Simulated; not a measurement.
System: CsCl-type CsAu, space group Pm-3m (No. 221), 2 atoms in the cell. The cell is scaled uniformly. Level of theory: PBEsol, all-electron LAPW, no spin polarisation, no spin-orbit coupling, 10×10×10 k mesh, Fermi-Dirac smearing of 0.05 eV.

At −0.9 GPa the lowest conduction levels at the points plotted lie 4.01 eV (Γ) and 0.89 eV (X) above the valence top at R.

> How does each level move from −1.4 GPa to −0.1 GPa?

Γ falls by 0.05 eV and X falls by 0.18 eV. Straight lines through the points have slopes of −40 at Γ and −139 at X (meV per GPa).

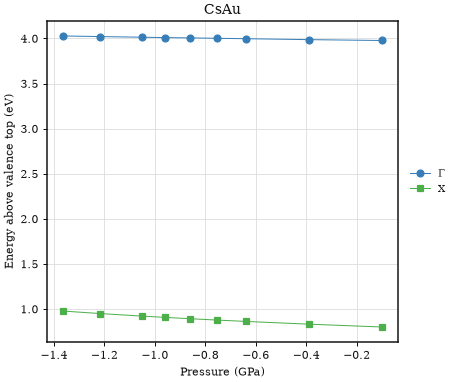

Lowest conduction level at Γ, counted from the valence-band top at R, and the lowest one over the whole k mesh, at X.

| pressure | Γ (eV) | X (eV) | volume (Å³/atom) |
| --- | --- | --- | --- |
| −1.4 GPa | 4.03 | 0.98 | 40.92 |
| −1.2 GPa | 4.02 | 0.95 | 40.14 |
| −1.1 GPa | 4.01 | 0.92 | 39.37 |
| −1.0 GPa | 4.01 | 0.91 | 38.99 |
| −0.9 GPa | 4.01 | 0.89 | 38.60 |
| −0.8 GPa | 4.00 | 0.88 | 38.21 |
| −0.6 GPa | 4.00 | 0.86 | 37.83 |
| −0.4 GPa | 3.99 | 0.83 | 37.06 |
| −0.1 GPa | 3.98 | 0.80 | 36.28 |

Spin-orbit coupling is left out, which matters for Au and Cs. LDA, GGA and most meta-GGA functionals understate gaps.

Time and hardware: 9 timed runs behind this (inputs of 2 atoms) took 20 to 30 s of wall time each (median 22 s), on one thread of Arm Neoverse V2. Launch command: `dft run input.yaml --threads 1 --pin off --max-ram 3072MiB --backend cpu --events-out ev --progress --plain --runs-dir out`. The hosts were shared with other jobs. The program was a development build.
